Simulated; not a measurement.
**AlCu3: elastic-constant calculation (part 2 of 2)**

The same run, continued: AlCu3 (Pm-3m, 4 atoms in the cell); DFT r2SCAN, scalar-relativistic, plane waves, PAW, no spin polarisation; cutoff 500 eV, 12×12×12 k-mesh, Fermi–Dirac smearing of 0.15 eV. The structure derives from a Materials Project entry. It belongs to a series of runs on one base structure; here: elastic constants, atoms relaxed.

Geometry of the input (Å; fractional positions):
```
3.6423  0.0000  0.0000
0.0000  3.6423  0.0000
0.0000  0.0000  3.6423
Al 0.0000  0.0000  0.0000
Cu 0.5000  0.5000  0.0000
Cu 0.5000  0.0000  0.5000
Cu 0.0000  0.5000  0.5000
```

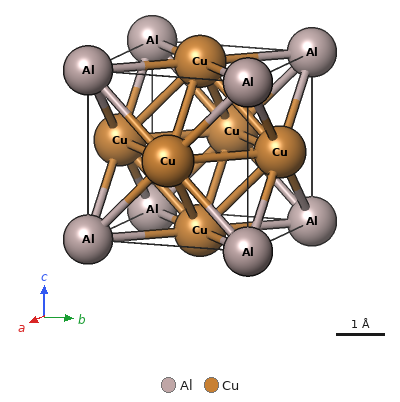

The input geometry (ball-and-stick view of the cell of the calculation, seen slightly off an axis).

The program's output, continued:
```
SCF iter   1: F=—  HF=-20434.923264 eV  |F-HF|=—  |Δ(HF+E_count)|=         —  Δρ=3.10e-4  dr2=2.95e-5  dr2_τ=4.70e-4  ethr=5.73e-8  ⟨swp⟩=3.1  Hψ=49615  notcnv=0  defer=39
preconditioner: auto → Kerker (q_TF=auto, 2.829 Å⁻¹)  [metal: Δε(μ)=0.086 eV  Ē_g=10.844 eV  σ=0.150 eV  W_gap=0.14  n_scr=18 (ndim 8)  ℏωp=32.1 eV  f_vac=0.002  D(μ)=1.09/eV (n_scr^D=6)]
SCF iter   2: F=—  HF=-20434.923815 eV  |F-HF|=—  |Δ(HF+E_count)|=   5.52e-4  Δρ=1.13e-4  dr2=3.37e-6  dr2_τ=3.18e-7  ethr=4.91e-8  ⟨swp⟩=2.0  Hψ=20280  notcnv=0  defer=39
SCF iter   3: F=—  HF=-20434.923812 eV  |F-HF|=—  |Δ(HF+E_count)|=   3.57e-6  Δρ=6.03e-5  dr2=1.21e-6  dr2_τ=2.63e-8  ethr=5.62e-9  ⟨swp⟩=1.2  Hψ=11145  notcnv=0  defer=39
SCF iter   4: F=—  HF=-20434.923812 eV  |F-HF|=—  |Δ(HF+E_count)|=   4.69e-7  Δρ=1.68e-5  dr2=1.22e-7  dr2_τ=8.09e-10  ethr=2.02e-9  ⟨swp⟩=2.1  Hψ=15714  notcnv=0  defer=39
SCF iter   5: F=—  HF=-20434.923812 eV  |F-HF|=—  |Δ(HF+E_count)|=   6.46e-8  Δρ=3.35e-5  dr2=3.45e-7  dr2_τ=1.80e-9  ethr=2.03e-10  ⟨swp⟩=2.1  Hψ=19216  notcnv=0  defer=39  recentre
SCF iter   6: F=—  HF=-20434.923812 eV  |F-HF|=—  |Δ(HF+E_count)|=   7.00e-8  Δρ=4.38e-6  dr2=7.15e-9  dr2_τ=8.07e-11  ethr=2.03e-10  ⟨swp⟩=2.0  Hψ=16587  notcnv=0  defer=39
SCF iter   7: F=—  HF=-20434.923812 eV  |F-HF|=—  |Δ(HF+E_count)|=   2.24e-9  Δρ=3.54e-6  dr2=3.81e-9  dr2_τ=3.49e-11  ethr=1.19e-11  ⟨swp⟩=2.0  Hψ=15795  notcnv=0  defer=39
SCF iter   8: F=—  HF=-20434.923812 eV  |F-HF|=—  |Δ(HF+E_count)|=  3.86e-10  Δρ=1.45e-6  dr2=8.25e-10  dr2_τ=7.62e-12  ethr=6.36e-12  ⟨swp⟩=2.0  Hψ=15459  notcnv=0  defer=39
SCF iter   9: F=—  HF=-20434.923812 eV  |F-HF|=—  |Δ(HF+E_count)|=  3.27e-10  Δρ=4.13e-7  dr2=7.85e-11  dr2_τ=7.26e-13  ethr=1.37e-12  ⟨swp⟩=2.1  Hψ=16333  notcnv=0  defer=39
SCF iter  10: F=—  HF=-20434.923812 eV  |F-HF|=—  |Δ(HF+E_count)|=  1.82e-11  Δρ=9.94e-8  dr2=3.54e-12  dr2_τ=5.77e-14  ethr=1.31e-13 (applied; sched 1.00e-12)  ⟨swp⟩=2.0  Hψ=16354  notcnv=0  defer=379
SCF iter  11: F=—  HF=-20434.923812 eV  |F-HF|=—  |Δ(HF+E_count)|=  3.64e-12  Δρ=2.29e-8  dr2=2.05e-13  dr2_τ=3.61e-15  ethr=5.90e-15 (applied; sched 1.00e-12)  ⟨swp⟩=2.0  Hψ=16485  notcnv=0  defer=409
SCF iter  12: F=-20434.923812 eV  HF=-20434.923812 eV  |F-HF|=0.00e0  |Δ(HF+E_count)|=  3.64e-12  Δρ=1.82e-8  dr2=9.72e-14  dr2_τ=4.57e-16  ethr=1.00e-12  ⟨swp⟩=4.0  Hψ=35245  notcnv=0
SCF 5 converged in 12 iterations: F = -20434.923812 eV  dr2 = 9.72e-14
iter 1 solved again at ethr=1.20e-10 eV; its pass at ethr=3.10e-3 eV (dr2=7.19e-8 eV) is discarded
SCF iter   1: F=—  HF=-20434.923802 eV  |F-HF|=—  |Δ(HF+E_count)|=         —  Δρ=7.11e-5  dr2=7.02e-8  dr2_τ=2.04e-8  ethr=1.20e-10  ⟨swp⟩=2.1  Hψ=46979  notcnv=0  defer=40
preconditioner: auto → Kerker (q_TF=auto, 2.829 Å⁻¹)  [metal: Δε(μ)=0.083 eV  Ē_g=10.844 eV  σ=0.150 eV  W_gap=0.14  n_scr=18 (ndim 8)  ℏωp=32.1 eV  f_vac=0.002  D(μ)=1.09/eV (n_scr^D=6)]
SCF iter   2: F=—  HF=-20434.923810 eV  |F-HF|=—  |Δ(HF+E_count)|=   7.20e-6  Δρ=3.62e-5  dr2=1.66e-8  dr2_τ=1.15e-7  ethr=1.17e-10  ⟨swp⟩=2.0  Hψ=16449  notcnv=0  defer=40
SCF iter   3: F=—  HF=-20434.923812 eV  |F-HF|=—  |Δ(HF+E_count)|=   1.99e-6  Δρ=1.82e-5  dr2=1.18e-8  dr2_τ=2.70e-8  ethr=2.77e-11  ⟨swp⟩=2.0  Hψ=16978  notcnv=0  defer=40
SCF iter   4: F=—  HF=-20434.923812 eV  |F-HF|=—  |Δ(HF+E_count)|=   6.06e-7  Δρ=1.84e-6  dr2=5.09e-10  dr2_τ=2.01e-10  ethr=1.97e-11  ⟨swp⟩=2.0  Hψ=16433  notcnv=0  defer=40
SCF iter   5: F=—  HF=-20434.923812 eV  |F-HF|=—  |Δ(HF+E_count)|=   4.35e-9  Δρ=1.52e-6  dr2=6.11e-10  dr2_τ=2.06e-11  ethr=8.48e-13 (applied; sched 1.00e-12)  ⟨swp⟩=2.0  Hψ=17097  notcnv=0  defer=48
SCF iter   6: F=—  HF=-20434.923812 eV  |F-HF|=—  |Δ(HF+E_count)|=  3.57e-10  Δρ=5.49e-7  dr2=1.17e-10  dr2_τ=1.10e-12  ethr=1.00e-12  ⟨swp⟩=2.0  Hψ=15416  notcnv=0  defer=40
SCF iter   7: F=—  HF=-20434.923812 eV  |F-HF|=—  |Δ(HF+E_count)|=  1.46e-11  Δρ=1.44e-7  dr2=6.45e-12  dr2_τ=9.16e-14  ethr=1.94e-13 (applied; sched 1.00e-12)  ⟨swp⟩=2.0  Hψ=15332  notcnv=0  defer=198
SCF iter   8: F=—  HF=-20434.923812 eV  |F-HF|=—  |Δ(HF+E_count)|=  3.64e-12  Δρ=1.10e-7  dr2=4.71e-12  dr2_τ=6.42e-14  ethr=1.08e-14 (applied; sched 1.00e-12)  ⟨swp⟩=2.0  Hψ=16893  notcnv=0  defer=406
SCF iter   9: F=—  HF=-20434.923812 eV  |F-HF|=—  |Δ(HF+E_count)|=  3.64e-12  Δρ=1.86e-8  dr2=1.30e-13  dr2_τ=1.39e-15  ethr=7.84e-15 (applied; sched 1.00e-12)  ⟨swp⟩=2.0  Hψ=16086  notcnv=0  defer=407
SCF iter  10: F=-20434.923812 eV  HF=-20434.923812 eV  |F-HF|=0.00e0  |Δ(HF+E_count)|=  3.64e-12  Δρ=6.16e-9  dr2=1.65e-14  dr2_τ=1.69e-16  ethr=1.00e-12  ⟨swp⟩=3.1  Hψ=30868  notcnv=0
SCF 6 converged in 10 iterations: F = -20434.923812 eV  dr2 = 1.65e-14
SCF converged after 2 iterations
Free energy (F): -20434.924200 eV
Harris-Foulkes:  -20434.924200 eV  (|F-HF|=0.00e0)
Internal energy: -20434.841961 eV  (E = F + TS)
E sigma→0 (E₀):  -20434.883081 eV
Entropy (-TS):   -0.082239 eV (-20.560 meV/atom)
Fermi energy:    15.224583 eV
--- Per-component energies (eV) ---
  E_band       = -1237.503110
  E_kinetic    = 924.176573
  E_local      = -13981.811101  (includes V_loc(G=0)·N_el)
  E_nonlocal   = 1190.241458
  E_hartree    = 6239.323739
  E_xc         = -290.205832
  E_vxc        = -409.054174  (∫ρ·V_xc dr)
  E_paw        = -5503.053712  (= ΣΔE_a)
  E_vpaw       = -1468.581996  (= ΣTr[D̂ρ^β])
  E_aug_tail   = 0.000427  (compensation charges beyond the density's cutoff)
  E_vtau       = 28.878220  (kinetic-family band-sum trace: ∫τ·v_τ [+ j·A + Jᵃ·Aᵃ] dr)
  E_ewald      = -9012.550081
  E_core_change = -0.963432  (= ΣΔE_core)
  E_smearing   = -0.082239  (= −TS)
  E_closure    = -0.000000  (closes the sum)
  Σ components = -20434.924200   (vs F -20434.924200, Δ=0.00e0)
--- Forces (eV/Å), atoms counted from 1 ---
  atom   1  Al    -0.00000000    -0.00000000    -0.00000000
  atom   2  Cu     0.00000000    -0.00000000    -0.00000000
  atom   3  Cu     0.00000000    -0.00000000     0.00000000
  atom   4  Cu     0.00000000    -0.00000000     0.00000000
  max |Σ_I F_I| component: 1.18e-28 eV/Å
--- Stress (GPa, compression-positive) ---
       -0.000162       0.000000       0.000000
        0.000000      -0.000162       0.000000
        0.000000       0.000000      -0.000162
  P = ⅓ Tr σ = -0.0002 GPa (-0.002 kbar)
--- Band table (eV; the first three rows and the last of 84) ---
  k-point 0: bands = ["-101.8012", "-101.7888", "-101.7888", "-57.6588", "-57.6588", "-57.6588", "-57.6398", "-57.6398", "-57.6398", "-57.5263", "-57.5263", "-57.5263", "4.0303", "9.6465", "10.2201", "10.2201", "10.5373", "10.5373", "10.5373", "11.9902", "11.9902", "11.9902", "12.5987", "12.5987", "12.8372", "13.1121", "13.1121", "13.1121", "14.8884", "14.8884", "14.8884", "19.7693", "19.7693", "20.7265", "26.3788", "26.3788", "26.3788", "27.6892"]
  k-point 1: bands = ["-101.8010", "-101.7890", "-101.7888", "-57.6583", "-57.6583", "-57.6582", "-57.6399", "-57.6399", "-57.6398", "-57.5270", "-57.5266", "-57.5266", "4.1148", "9.6688", "10.1806", "10.2648", "10.5485", "10.5485", "10.5540", "11.9635", "11.9635", "11.9733", "12.5668", "12.5995", "12.8142", "12.9950", "12.9950", "13.1122", "14.4195", "15.1025", "15.1025", "19.7838", "20.1269", "21.0592", "25.8188", "25.8188", "26.0762", "27.2174"]
  k-point 2: bands = ["-101.8005", "-101.7895", "-101.7888", "-57.6571", "-57.6571", "-57.6567", "-57.6404", "-57.6404", "-57.6399", "-57.5287", "-57.5274", "-57.5274", "4.3670", "9.6894", "10.0685", "10.3936", "10.5805", "10.5805", "10.6019", "11.8893", "11.8893", "11.9248", "12.4674", "12.5993", "12.7478", "12.7535", "12.7535", "13.1123", "13.4980", "15.6338", "15.6338", "19.8272", "20.4503", "22.3429", "24.4535", "24.4535", "25.3684", "26.2303"]
  k-point 83: bands = ["-101.7929", "-101.7929", "-101.7929", "-57.6740", "-57.6740", "-57.6740", "-57.6161", "-57.6161", "-57.6161", "-57.5933", "-57.5077", "-57.5077", "8.5519", "9.9644", "9.9644", "9.9644", "11.4740", "11.4740", "11.4740", "12.0341", "12.0341", "12.0341", "12.0512", "12.0512", "12.0512", "12.2083", "12.2083", "12.9267", "12.9267", "12.9267", "13.7174", "16.7620", "17.1087", "17.1087", "17.1087", "32.6622", "32.6622", "34.2825"]
--- Elastic constants: 2 strain directions × 2 members + reference (group order 48) ---
  dense FFT box of the reference and of every strained cell: 27×27×27
  strains applied: 11, 23; error gains: componentwise 1.00 (the most a stress slope's error grows in a printed constant), spectral 1.73 (1 for all six strains in a standard setting)
  C = ∂σ_k/∂η_j (tension-positive GPa; Voigt order 11 22 33 23 13 12):
       175.027    138.771    138.771     -0.000     -0.000     -0.000
       138.771    175.027    138.771     -0.000     -0.000     -0.000
       138.771    138.771    175.027     -0.000     -0.000     -0.000
        -0.000     -0.000     -0.000    102.203      0.000      0.000
         0.000      0.000     -0.000      0.000    102.203      0.000
        -0.000     -0.000      0.000      0.000      0.000    102.203
  reference stress σ⁰ (GPa):      0.000      0.000      0.000     -0.000     -0.000     -0.000
  C* (energy form; C + prestress term) asymmetry max|C*_kj − C*_jk| = 2.842e-14 GPa — a small one proves nothing (zero by symmetry where the batch's group is 432, −43m or m−3m); a large one is finite-difference/SCF noise where every solve meets its electron count
  moduli (Voigt/Reuss/Hill, GPa): K = 150.86/150.86/150.86   G = 68.57/35.80/52.18   E = 140.37   ν = 0.345
  mechanically stable: yes (min eigenvalue of sym C = 36.26 GPa)
  strain η (Voigt 11):  stress-route row diagonal C_11 = 175.03 GPa, energy-path curvature d²(F+E_count+ΔE)/dδ²/Ω₀ = 175.00 GPa
         δ    σ_11 (GPa)             F (eV)   n_scf  n_hpsi   n_pw
    -5.000e-3      -0.8818      -20434.9235323      15  196313   1240   relax 0 steps, max|allowed force component| 1.02e-28 eV/Å
     5.000e-3       0.8685      -20434.9235396      10  140556   1255   relax 0 steps, max|allowed force component| 1.23e-28 eV/Å
  strain η (Voigt 23):  stress-route row diagonal C_44 = 102.20 GPa, energy-path curvature d²(F+E_count+ΔE)/dδ²/Ω₀ = 102.23 GPa
         δ    σ_23 (GPa)             F (eV)   n_scf  n_hpsi   n_pw
    -5.000e-3      -0.5110      -20434.9238122      12  253646   1249   relax 0 steps, max|allowed force component| 2.79e-28 eV/Å
     5.000e-3       0.5110      -20434.9238122      10  213947   1249   relax 0 steps, max|allowed force component| 5.37e-28 eV/Å
```

File elastic.tsv:
```
# convention: tension-positive GPa; Voigt order 11 22 33 23 13 12; engineering shear strains; stresses and constants hold the Pulay correction, whose part of sigma0, of c and of each member's stress the lines and columns named pulay_correction_..._gpa give (of c_energy it is that of c and, on the columns of strains 1 to 3, that of sigma0; of a layer's constants it is that of c in the plane, times a tenth of its plane spacing in ang); where a line pulay_correction_withheld stands none holds it
# sigma0_gpa = 1.6245844116e-4 1.6245844116e-4 1.6245844117e-4 -0.0000000000e0 -0.0000000000e0 -1.0422500324e-16
# pulay_correction_sigma0_gpa = -5.9088416737e-2 -5.9088416737e-2 -5.9088416737e-2 -0.0000000000e0 -0.0000000000e0 1.1309136636e-20
# c_energy_asymmetry_gpa = 2.8421709430e-14
# group_order = 48
# error_gain_componentwise = 1.0000000000e0	error_gain_spectral = 1.7320508076e0
# k_voigt_gpa = 1.5085619186e2	k_reuss_gpa = 1.5085619186e2	k_hill_gpa = 1.5085619186e2
# g_voigt_gpa = 6.8572999267e1	g_reuss_gpa = 3.5796314898e1	g_hill_gpa = 5.2184657083e1
# youngs_gpa = 1.4036840813e2	poisson = 3.4492028865e-1
# min_eigenvalue_gpa = 3.6256247799e1	stable = true
# k	c_k1_gpa	c_k2_gpa	c_k3_gpa	c_k4_gpa	c_k5_gpa	c_k6_gpa	c_energy_k1_gpa	c_energy_k2_gpa	c_energy_k3_gpa	c_energy_k4_gpa	c_energy_k5_gpa	c_energy_k6_gpa	pulay_correction_c_k1_gpa	pulay_correction_c_k2_gpa	pulay_correction_c_k3_gpa	pulay_correction_c_k4_gpa	pulay_correction_c_k5_gpa	pulay_correction_c_k6_gpa
1	1.7502702372e2	1.3877077592e2	1.3877077592e2	-6.3249950587e-62	-5.1314456209e-30	-5.1314456209e-30	1.7502718618e2	1.3877093838e2	1.3877093838e2	-6.3249950587e-62	-5.1314456209e-30	-5.1314456209e-30	3.4013609491e-2	4.1297284329e-3	4.1297284329e-3	-1.8822775731e-66	-1.5270849890e-34	-1.5270849890e-34
2	1.3877077592e2	1.7502702372e2	1.3877077592e2	-7.1512518360e-62	-5.1314456209e-30	-6.4721238924e-30	1.3877093838e2	1.7502718618e2	1.3877093838e2	-7.1512518360e-62	-5.1314456209e-30	-6.4721238924e-30	4.1297284329e-3	3.4013609491e-2	4.1297284329e-3	-8.6926235834e-66	-1.5270849890e-34	-1.2577503175e-33
3	1.3877077592e2	1.3877077592e2	1.7502702372e2	-7.1512518360e-62	-6.4721238924e-30	-5.1314456209e-30	1.3877093838e2	1.3877093838e2	1.7502718618e2	-7.1512518360e-62	-6.4721238924e-30	-5.1314456209e-30	4.1297284329e-3	4.1297284329e-3	3.4013609491e-2	-8.6926235834e-66	-1.2577503175e-33	-1.5270849890e-34
4	-6.4438832699e-79	-8.7062010880e-63	-8.7062010880e-63	1.0220291618e2	2.3544364874e-31	2.3544364874e-31	-6.4438832699e-79	-8.7062010880e-63	-8.7062010880e-63	1.0220291618e2	2.3544364874e-31	2.3544364874e-31	1.1069629162e-82	1.4955953331e-66	1.0504905950e-66	1.1015434503e-2	-2.8408640711e-35	-4.0445702863e-35
5	2.7949671775e-61	9.3165570843e-62	-3.7792446081e-30	2.3544364874e-31	1.0220291618e2	4.7019774033e-38	2.7949671775e-61	9.3165570843e-62	-3.7792446081e-30	2.3544364874e-31	1.0220291618e2	4.7019774033e-38	-1.2605887140e-65	-4.2019623801e-66	1.7045184427e-34	1.6840146701e-36	1.1015434503e-2	1.0378541696e-68
6	-1.5777218104e-30	-6.2380098724e-31	1.3205941807e-61	2.3544364874e-31	1.4510335147e-63	1.0220291618e2	-1.0422500324e-16	-1.0422500324e-16	-1.0422500324e-16	2.3544364874e-31	1.4510335147e-63	1.0220291618e2	-2.4606378831e-35	2.9135472032e-34	1.0691058840e-50	1.1603610512e-34	7.1512771033e-67	1.1015434503e-2
```

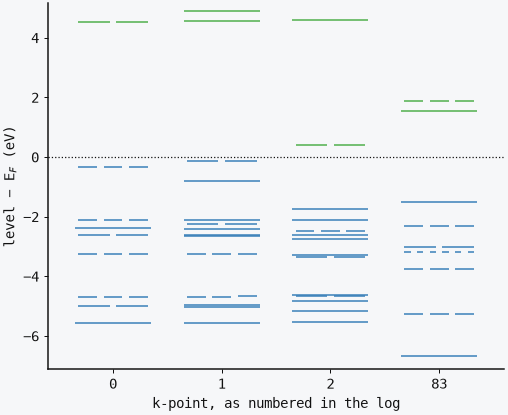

Kohn–Sham levels near the Fermi level (dotted) at the few k-points that the log prints; levels within 0.02 eV of each other stand side by side. The system is metallic on the full mesh.

Results in brief:

```csv
quantity,value
outcome,converged
space group (tolerance 0.01 Å),Pm-3m (221)
electrons treated,60
free energy,−20434.9242 eV
Fermi energy,15.225 eV
gap on the k-point mesh,none (metallic)
pressure,0.00 GPa
bulk modulus (Hill),150.9 GPa
shear modulus (Hill),52.2 GPa
largest force (length of the vector),under 0.001 eV/Å
elastic stability,stable
wall time,3.5 min
peak memory,0.92 GiB
```

Notes:

Results are sensitive to the k-point mesh.

Hardware: one thread of Intel Xeon Platinum 8488C (Sapphire Rapids). The host was shared with other jobs. The program was a development build.
